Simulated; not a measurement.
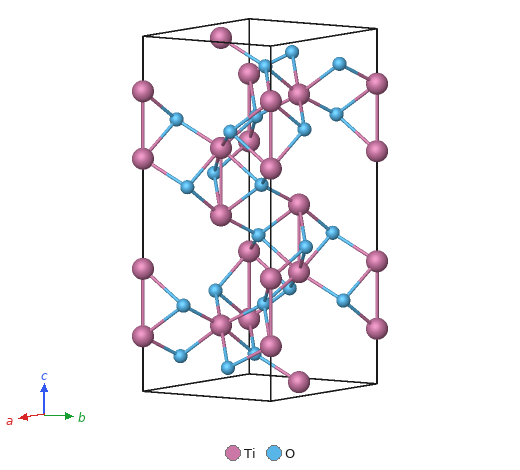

Ti2O3, space group R-3c:H (No. 167), a = 5.149 Å, b = 5.149 Å, c = 13.642 Å, α = 90.00°, β = 90.00°, γ = 120.00°

```tsv
site	Wyckoff	x	y	z
Ti	12c	0.0000	0.0000	0.3450
O	18e	0.3170	0.0000	0.2500
```

Geometry: the structure of a calculation's input, shown in its standard cell.

Question: Compute the Voronoi cell of each site (no radii): faces and volume.

Answer:
```
site  faces above 1 % of the sphere  volume (Å³)  solid angle by neighbour (%)
  Ti                              7         8.64                     O 98 Ti 2
   O                             16        11.64                    Ti 65 O 35
```

Weighted by multiplicity the volumes add up to the cell volume, 313.2 Å³.

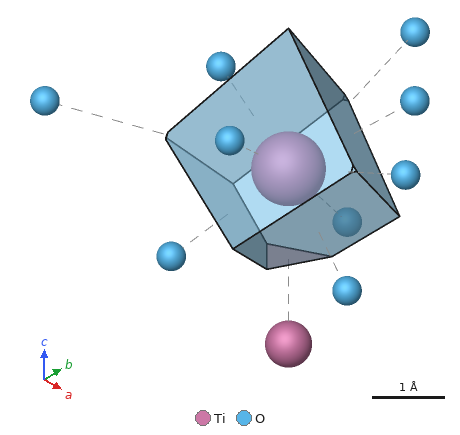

The computed Voronoi cell of Ti, with the neighbours that bound it.

Timing: the run behind this (10 atoms in its input) took 30 s on 2 threads of Arm Neoverse N1, with a peak memory of 0.42 GiB. The host was shared, and the program was a development build.
